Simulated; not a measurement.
The coordinates of a crystal:

```
CELL_PARAMETERS angstrom
5.05968 0.00000 0.00000
0.00000 10.93217 0.00000
-2.52984 0.00000 4.38181
ATOMIC_POSITIONS crystal
Si 0.00000 0.11298 0.50000
Si 0.00000 0.61984 0.50000
Si 0.50000 0.95774 0.50000
Si 0.50000 0.45088 0.50000
Si 0.50000 0.28193 0.00000
Si 0.50000 0.78879 0.00000
O 0.41650 0.87327 0.20825
O 0.41650 0.36641 0.20825
O 0.20825 0.02850 0.41650
O 0.20825 0.53536 0.41650
O 0.20825 0.19745 0.79175
O 0.20825 0.70431 0.79175
O 0.58350 0.87327 0.79175
O 0.58350 0.36641 0.79175
O 0.79175 0.02850 0.58350
O 0.79175 0.53536 0.58350
O 0.79175 0.19745 0.20825
O 0.79175 0.70431 0.20825
```

### Before looking at a picture, describe the arrangement of atoms.

The stoichiometry is SiO2. It belongs to space group P2 (No. 3) and has a primitive monoclinic lattice. Cell content 6 Si, 12 O; Z = 6. Si bonds to four O in a distorted tetrahedral arrangement at 1.53 to 1.61 Å. The O atoms are each bonded to two Si in a bent arrangement at 1.53 to 1.61 Å. The bonds build a three-dimensional framework.

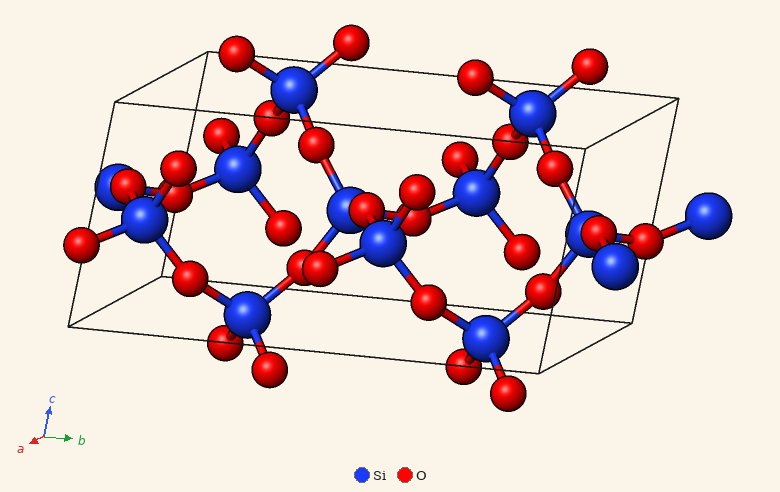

This ball-and-stick model is shown slightly off an axis. Atoms at the boundary of the conventional unit cell (the box) are drawn once for each face, edge or corner they touch. Bonded atoms from the next cells complete the picture.

The structure comes from a structure listed in the Materials Project. The cell was then strained or its atoms displaced on purpose. An electronic-structure calculation with the program was run on it.

At this level of theory the run's own cell isn't at rest (force components up to 4.4 eV/Å), so its distances can differ from those at equilibrium, the more so the softer the solid.

Timing: the r2SCAN single point behind this (18 atoms in its input) took 27 s on 2 threads of virtual AMD Turin (Zen 5), with a peak memory of 1.1 GiB. The command was `dft run input.yaml --threads 2 --pin off --max-ram 5120MiB --backend cpu --events-out ev --progress --plain --runs-dir out`. The host was shared with other jobs. The program was a development build.
